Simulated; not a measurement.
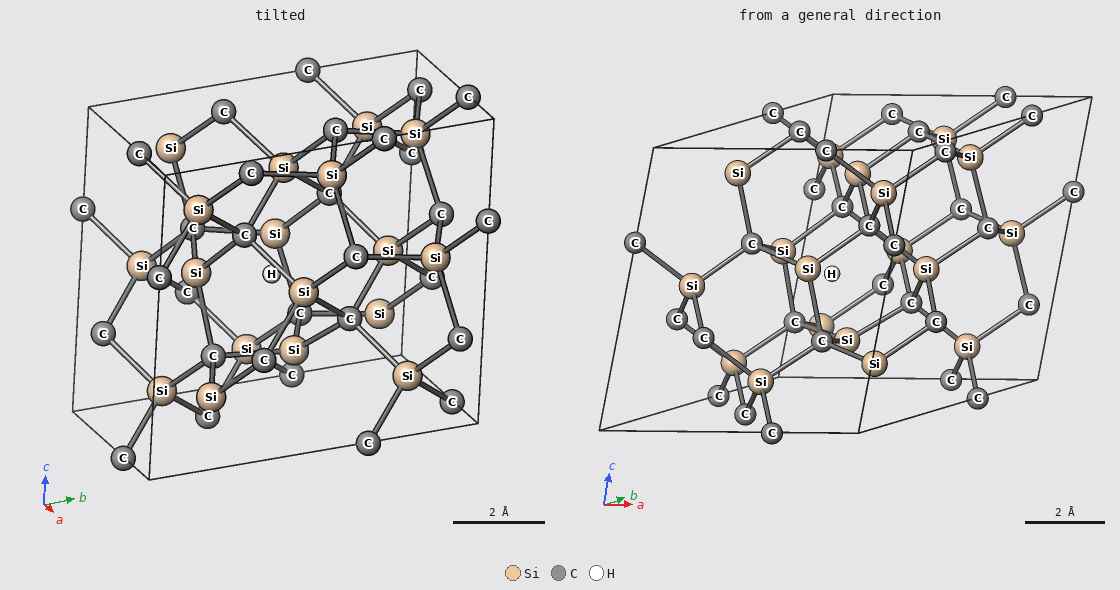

Shown here is a ball-and-stick view of the crystal, taken slightly off an axis and from a general direction. Atoms at the boundary of the supercell (the box) are drawn once for each face, edge or corner they touch. The host is SiC, in a cell of 36 sites, and the cell carries a charge of -1.

> What imperfection does the supercell contain?

An interstitial hydrogen atom. It has no bonds drawn to it.

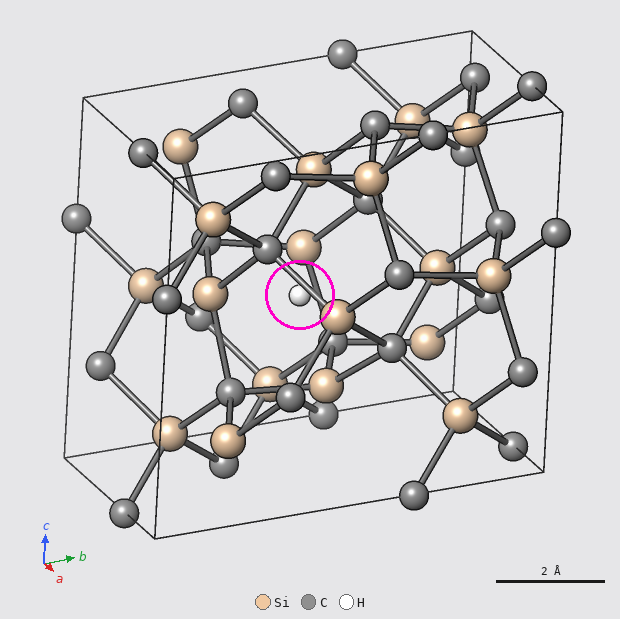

The same cell with a ring at the defect's site.

The atoms were relaxed in the host's cell with DFT PBE, scalar-relativistic, plane waves, PAW.

Timing: the PBE relaxation behind this (37 atoms in its input) took 27 s (wall time) on 4 threads of Arm Neoverse V2, with a peak memory of 1 GiB. The machine was shared, and the program was a development build.
